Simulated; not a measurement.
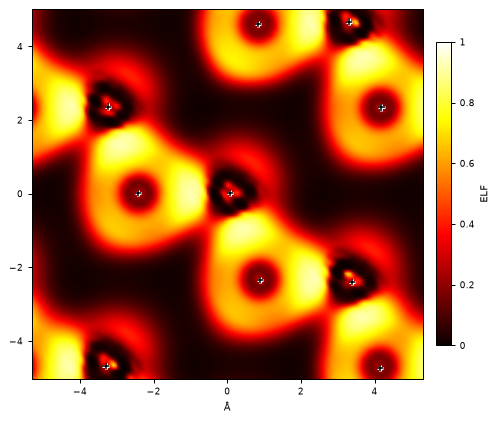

The electron localisation function on a plane through atoms (crosses mark nuclei in the plane).

Method: DFT PBE, scalar-relativistic, plane waves, PAW.

Candidates:
A. WS2 (slab), a = 3.19 Å, b = 3.19 Å, c = 30.23 Å, α = 90.00°, β = 90.00°, γ = 120.00°. 
B. Al15TlAs16 (cell charge +1, with a compensating background) (cell with a defect), a = 9.92 Å, b = 9.92 Å, c = 9.92 Å, α = 109.47°, β = 109.47°, γ = 109.47°. Spin-polarised.
C. Al15As16 (cell charge −1, with a compensating background) (cell with a defect), a = 9.92 Å, b = 9.92 Å, c = 9.92 Å, α = 109.47°, β = 109.47°, γ = 109.47°. 

### Which candidate gave the map?

Candidate C: Al15As16 on the (100) plane of the calculation cell, which holds Al and As. Al–As (2.49 Å): the ELF peaks at about 0.90 between the atoms.

Time and hardware: 3 timed runs behind this (inputs of 3 to 32 atoms) took 2.2 s to 2.2 min of wall time each, on 4 threads of AMD EPYC 9R45 (Zen 5) or Arm Neoverse V1. The hosts were shared, so the times are rough. The program was a development build.
